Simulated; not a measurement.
# Single-point calculation of ReGe₇Si₅₆ (part 1 of 3)

ReGe₇Si₅₆ (defect cell, 64 atoms in the cell), computed with DFT PBE, scalar-relativistic, plane waves, PAW, spin-polarised.

The structure derives from a Materials Project entry.

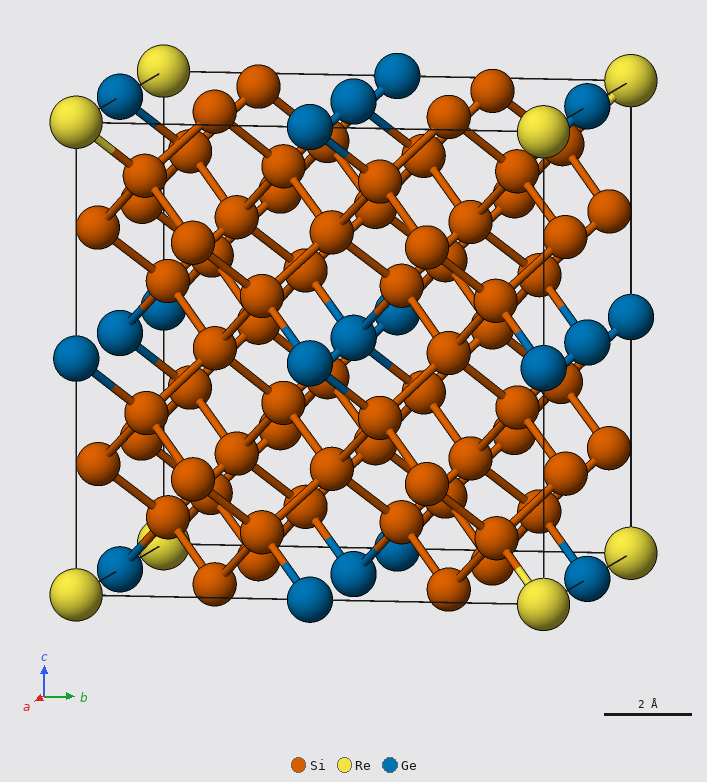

**Figure 1.** The structure (ball-and-stick view of the cell of the calculation, seen slightly off an axis). An atom can appear more than once, as a periodic image. Near neighbours in the periodic cell (some may lie outside the picture): Si has 1 Re at 2.34 Å and 3 Si at 2.37 to 2.38 Å; Si has 1 Ge at 2.39 to 2.40 Å and 3 Si at 2.35 to 2.36 Å; Si has 4 Si at 2.35 to 2.38 Å; Re has 4 Si at 2.34 Å; Ge has 4 Si at 2.39 to 2.40 Å.

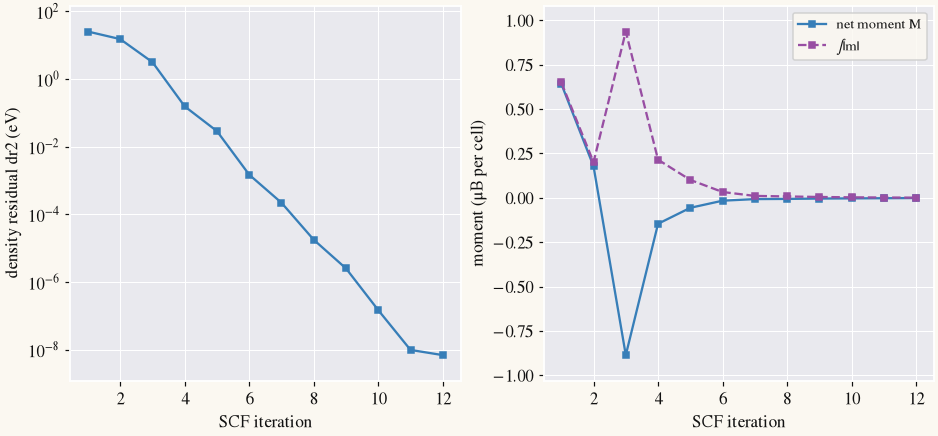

**Figure 2.** Convergence of the self-consistent field: density residual dr2 and magnetic moment against the SCF iteration. The residual falls at every step. The net moment goes from 0.6 to 0.0 μB per cell, with excursions between −0.9 and 0.6 on the way, and ∫|m| falls to zero.

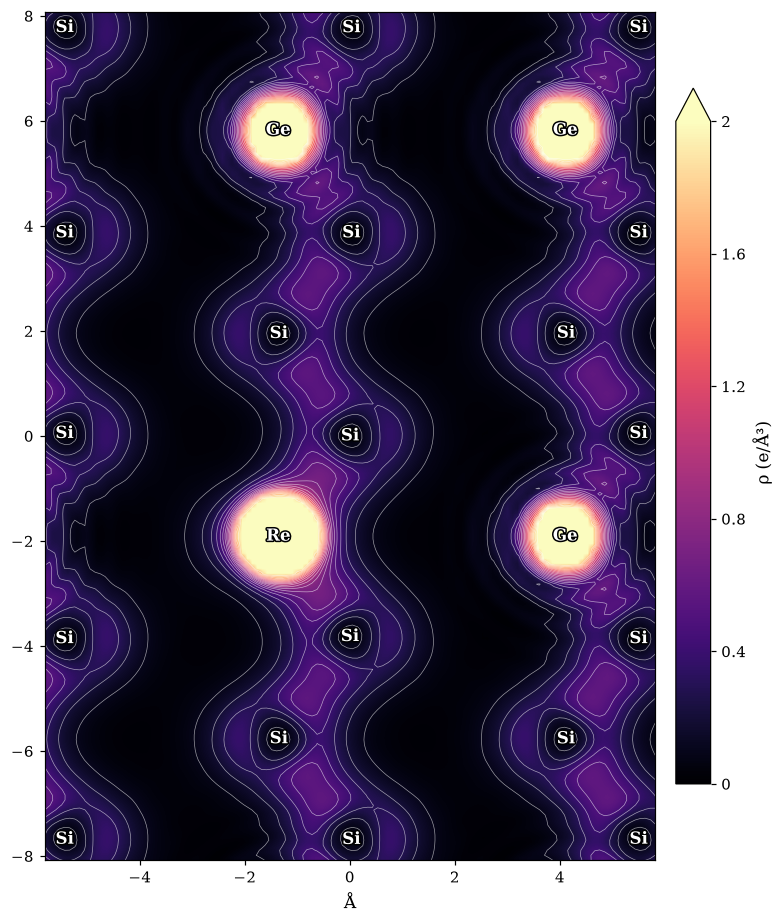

**Figure 3.** Valence charge density (pseudo) on the (101̄) plane of the calculation cell. Atoms in the plane: Si, Re and Ge. Re–Si (2.34 Å): the density is about 0.73 e/Å³ at the midpoint. Si–Si (2.38 Å): ρ is about 0.54 e/Å³ halfway, a local maximum along the line. Si–Ge (2.39 Å): ρ at the midpoint is about 0.6 e/Å³, with its minimum of 0.49 e/Å³ about 1.4 Å from Si. Away from the nuclei the density in this plane falls to 0.009 e/Å³ at its lowest. The fields are those of the smooth PAW valence density.

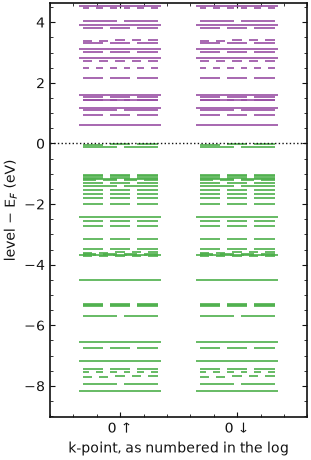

**Figure 4.** Kohn–Sham levels near the Fermi level (dotted) at the few k-points that the log prints; levels within 0.02 eV of each other stand side by side. The system is metallic on the full mesh.

The input that produced these results follows, with the program's output.

The input:
```yaml
crystal:
  lattice:
    - [10.93079, 0.0, 0.0]
    - [0.0, 10.93079, 0.0]
    - [0.0, 0.0, 10.93079]
  atoms:
    - { symbol: Si, position: [0.12330763, 0.1237262718, 0.1234230133], spin: 0.2 }
    - { symbol: Si, position: [0.1263906482, 0.1265119508, 0.6262274926] }
    - { symbol: Si, position: [0.1263230438, 0.6263110688, 0.1263937342] }
    - { symbol: Si, position: [0.1259014628, 0.6263508753, 0.626346736] }
    - { symbol: Si, position: [0.6261244428, 0.1265486129, 0.1263856838] }
    - { symbol: Si, position: [0.6261476105, 0.1260637849, 0.6262526867] }
    - { symbol: Si, position: [0.6261711732, 0.626337413, 0.1260038991] }
    - { symbol: Si, position: [0.6264563815, 0.626546301, 0.6264980822] }
    - { symbol: Si, position: [-0.0004838407, 0.2497142682, 0.2496667678] }
    - { symbol: Si, position: [0.000428726, 0.2497132065, 0.7502918067] }
    - { symbol: Si, position: [0.0004561319, 0.750377331, 0.2497273796] }
    - { symbol: Si, position: [-0.0004679926, 0.7504010206, 0.7504451067] }
    - { symbol: Si, position: [0.4997592013, 0.2498840188, 0.2499333425] }
    - { symbol: Si, position: [0.5000716501, 0.2499477929, 0.7501045043] }
    - { symbol: Si, position: [0.500015117, 0.7501623667, 0.2499132912] }
    - { symbol: Si, position: [0.4998205666, 0.7501273628, 0.7501757608] }
    - { symbol: Si, position: [0.2495658753, 0.2495974576, -0.000461015] }
    - { symbol: Si, position: [0.2498729174, 0.2498949641, 0.4998612955] }
    - { symbol: Si, position: [0.2497302794, 0.7502072434, 0.0004757593] }
    - { symbol: Si, position: [0.2497967302, 0.7500690913, 0.5001519695] }
    - { symbol: Si, position: [0.750395822, 0.2495308788, 0.0004794443] }
    - { symbol: Si, position: [0.7500175671, 0.2498323054, 0.5000685475] }
    - { symbol: Si, position: [0.7502801652, 0.7503273088, -0.0004821238] }
    - { symbol: Si, position: [0.7501164073, 0.7501559323, 0.4999224165] }
    - { symbol: Si, position: [0.2493954025, -0.0004175023, 0.2495794972] }
    - { symbol: Si, position: [0.2494466802, 0.000541333, 0.7505044401] }
    - { symbol: Si, position: [0.2497133255, 0.4999325931, 0.2499563863] }
    - { symbol: Si, position: [0.2498006004, 0.5000848585, 0.7500779646] }
    - { symbol: Si, position: [0.7501007521, 0.0005802373, 0.2497881789] }
    - { symbol: Si, position: [0.7501926498, -0.0003946682, 0.7503241811] }
    - { symbol: Si, position: [0.7500066875, 0.5001355727, 0.2498622903] }
    - { symbol: Si, position: [0.7500039729, 0.4998874223, 0.7502535411] }
    - { symbol: Si, position: [0.3734476959, 0.1260100513, 0.3735270125] }
    - { symbol: Si, position: [0.3736661701, 0.1264835913, 0.8734997766] }
    - { symbol: Si, position: [0.373448712, 0.6264873815, 0.3734886825] }
    - { symbol: Si, position: [0.3736383809, 0.6261941116, 0.8739101979] }
    - { symbol: Si, position: [0.8735844582, 0.1264510512, 0.3736837303] }
    - { symbol: Si, position: [0.8763538356, 0.1235273014, 0.8759869028], spin: 0.2 }
    - { symbol: Si, position: [0.8739048423, 0.6263297717, 0.3735984183] }
    - { symbol: Si, position: [0.8735691927, 0.6262936269, 0.873546303] }
    - { symbol: Si, position: [0.3734062052, 0.3735921174, 0.1261750493] }
    - { symbol: Si, position: [0.3734557357, 0.3735445704, 0.6264236159] }
    - { symbol: Si, position: [0.3735604205, 0.8736082388, 0.1264535101] }
    - { symbol: Si, position: [0.3733625489, 0.8738946249, 0.6265009813] }
    - { symbol: Si, position: [0.8734512848, 0.3736889323, 0.1264180088] }
    - { symbol: Si, position: [0.8737324753, 0.3736060979, 0.6263866461] }
    - { symbol: Si, position: [0.8756007259, 0.8760913322, 0.1242182772], spin: 0.2 }
    - { symbol: Si, position: [0.8735135617, 0.873603562, 0.6263387834] }
    - { symbol: Si, position: [0.1259365107, 0.373675637, 0.3737267138] }
    - { symbol: Si, position: [0.1263647545, 0.373710852, 0.8735429061] }
    - { symbol: Si, position: [0.1263948812, 0.8735759729, 0.3737278932] }
    - { symbol: Si, position: [0.1236691967, 0.8762074125, 0.8766747242], spin: 0.2 }
    - { symbol: Si, position: [0.626395816, 0.373524199, 0.3734731675] }
    - { symbol: Si, position: [0.6263076857, 0.3735372066, 0.8740663817] }
    - { symbol: Si, position: [0.6261093907, 0.8739737674, 0.3738077692] }
    - { symbol: Si, position: [0.6261738929, 0.8736046783, 0.8735596275] }
    - { symbol: Re, position: [-0.0005142841, -0.0004000684, 0.0001146136], spin: 0.2 }
    - { symbol: Ge, position: [-2.68666e-05, -9.7582e-06, 0.5000765957] }
    - { symbol: Ge, position: [-6.53215e-05, 0.4999446417, 7.5348e-05] }
    - { symbol: Ge, position: [-0.0002075749, 0.4999684257, 0.5001055668] }
    - { symbol: Ge, position: [0.4998821231, 1.26947e-05, 7.6601e-05] }
    - { symbol: Ge, position: [0.4996763087, -3.10161e-05, 0.5001196299] }
    - { symbol: Ge, position: [0.4998762708, 0.4998387704, 8.31929e-05] }
    - { symbol: Ge, position: [0.5000006684, 0.5000482909, 0.5000374059] }
magnetization:
  spin_polarized: true
basis:
  ecutwfc: 420
  fft_grid_basis: typed
kpoints:
  mp_grid: { grid: [1, 1, 1] }
hamiltonian:
  xc: pbe
  pseudopotentials: { kind: paw }
scf:
  occupations: { method: gaussian, width: 0.05 }
output:
  forces: true
  stress: false
  eigenvalues: true
  bader: true
  write_density: true
  volumetric_format: npy
  populations: true
```

Launched with:
```bash
dft run input.yaml --threads 8 --pin off --max-ram 16384MiB --backend cpu --events-out ev --progress --plain --runs-dir out
```

The program's output:
```
Engine: dft, x86_64-unknown-linux-gnu
Pseudopotentials: kind: paw
Pseudopotential: Si, paw, valence charge 4, recommended cutoff 420 eV (normal), Si.paw
Pseudopotential: Re, paw, valence charge 15, recommended cutoff 420 eV (normal), Re.paw
Pseudopotential: Ge, paw, valence charge 14, recommended cutoff 420 eV (normal), Ge.paw
Functional definition: PBE
  parameter kappa = 0.804
  parameter beta = 0.06672455060314922
  exchange = pbe_x(kappa = kappa, mu = beta*pi^2/3)
  correlation = pbe_c(beta = beta)
Crystal: 64 atoms, lattice volume = 1306.035 Å³
Basis set: ecut = 420 eV, 25533 PW (Γ), exchange–correlation on 150×150×150 points (8 copies of the dense FFT grid, shifted against one another)
Bands: 233, of which v1, the nominal top of the filled ones, is band 169 counted from 1 (168 counted from 0)
Symmetry: 1 space group operations
Space group: P1 (ITA 1), of the structure as read, at distance tolerance 1.1e-4 Å
Magnetic group: BNS 1.1 (UNI 1), of the structure as read, at distance tolerance 1.1e-4 Å
k-points: 1
Non-local potential: Si, projectors of the file, l = 0: 2, l = 1: 2, l = 2: 2
Non-local potential: Re, projectors of the file, l = 0: 3, l = 1: 2, l = 2: 2, l = 3: 1
Non-local potential: Ge, projectors of the file, l = 0: 2, l = 1: 2, l = 2: 3, l = 3: 1
PAW form: soft (Blöchl's): semilocal exchange-correlation on the pseudo side does not see the compensation charge
PAW one-centre angular grid: Si, 110 points (default); XC on 64 Gauss nodes
PAW one-centre angular grid: Re, 590 points (default); XC on 64 Gauss nodes
PAW one-centre angular grid: Ge, 590 points (default); XC on 64 Gauss nodes
Initial density: superposition of atomic densities (chi_scale 0.1, normalization cell)
Starting moments: Σ|m| = 1 μB on 5 of 64 sites
Initial wavefunctions: pseudopotential atomic-orbital guess
Functional: x = pbe(κ = 0.804, μ = 0.2195149727645171), c = pbe(β = 0.06672455060314922)
```

The run behind this (64 atoms in its input) took 2.3 min of wall time on 8 threads of Intel Xeon 6975P-C (Granite Rapids), with a peak memory of 2.2 GiB. The host was shared, and the program was a development build.
